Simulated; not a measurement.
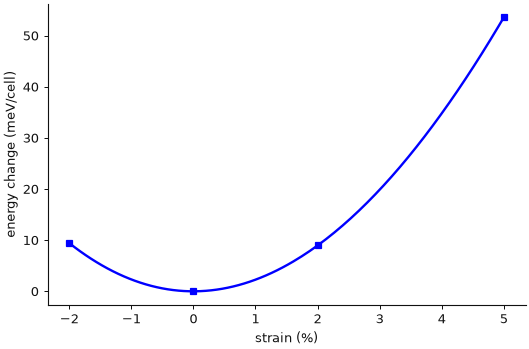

Figure. Energy change against strain for InSe (a slab or sheet, periodic in two directions).

The energy rises on both sides of the starting structure, which is therefore the lowest of these points. The energy change is 9.43 meV/cell at strain −2 % and 53.58 meV/cell at 5 %; the lowest computed point is at strain 0 % (0.00 meV/cell), and no other minimum shows among the points.

Computed with an electronic-structure code: a free-standing sheet under strain in its plane, atoms relaxed at each strain, energy counts from the given unstrained cell, the sheet is isolated along c, plane waves with PAW datasets, Γ-centred k mesh. Level: PBE with D3(BJ), no spin polarisation.

- wave cutoff: 420 eV
- k mesh: 12×12×1
- occupations: Gaussian
- smearing width: 0.02 eV
- boundary: isolated
- strain kind: along y

Structure:
```yaml
crystal:
  lattice:
    - [4.02660, 0.00000, 0.00000]
    - [-2.01330, 3.48720, 0.00000]
    - [0.00000, 0.00000, 36.72260]
  atoms:
    - { symbol: Se, position: [0.33333, 0.66667, 0.42667] }
    - { symbol: In, position: [0.00000, 0.00000, 0.46195] }
    - { symbol: In, position: [0.00000, 0.00000, 0.53805] }
    - { symbol: Se, position: [0.33333, 0.66667, 0.57333] }
```

Caveats: xc potential rough in thin density.

Wall-clock times with 4 atoms in the input: PBE+D3(BJ) cell relaxation, 93 s; PBE+D3(BJ) relaxation (3 runs), 2.4 to 3.1 min each. They ran on 2 threads of Intel Xeon Platinum 8259CL (Skylake/Cascade Lake). The times give a sense of scale, and aren't a controlled comparison. The hosts were shared with other jobs. The program was a development build.
